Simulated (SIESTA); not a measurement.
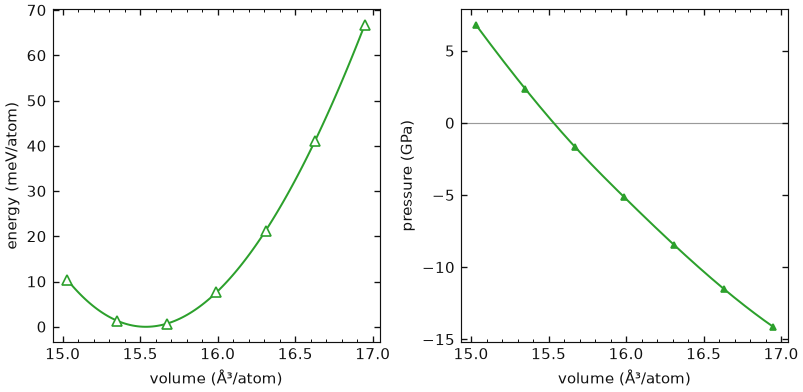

Plotted: energy and pressure against volume for TiMo, space group Cmmm (No. 65).

Cell as given: a = 2.848 Å, b = 2.848 Å, c = 4.251 Å, α = 90.00°, β = 90.00°, γ = 111.95°; 2 atoms.

How it was computed, with SIESTA 5.4.2: DFT in numerical atomic orbitals with pseudopotentials, no spin polarisation; energies at scaled volumes of the given cell, shape and fractions fixed, counted from the fit's minimum, third-order Birch-Murnaghan fit. Level: PBEsol.

| setting | value |
| --- | --- |
| k mesh | 10×10×6 |
| occupations | Fermi–Dirac |
| smearing width | 0.05 eV |
| potentials | PseudoDojo 0.4 standard, converted to PSML, two zetas on semicore shells |
| program settings | basis DZP, mesh cutoff 800 Ry |

Give the values behind the plot as a table.

```
volume (Å³/atom)  energy (meV/atom)  pressure (GPa)
           15.03              10.40            6.82
           15.35               1.29            2.36
           15.67               0.70           -1.65
           15.99               7.60           -5.16
           16.31              21.21           -8.45
           16.63              41.16          -11.49
           16.95              66.81          -14.13
```

Caveats: mulliken charges of long orbitals; the atomic fractions, and in a volume scan the shape, are frozen while scaling, which makes layered, chain and framework solids too stiff.

Cost: the PBEsol equation of state behind this (2 atoms in its input) needed 27 min (wall time) on one thread of Arm Neoverse N1. The host was shared, so the time is rough.
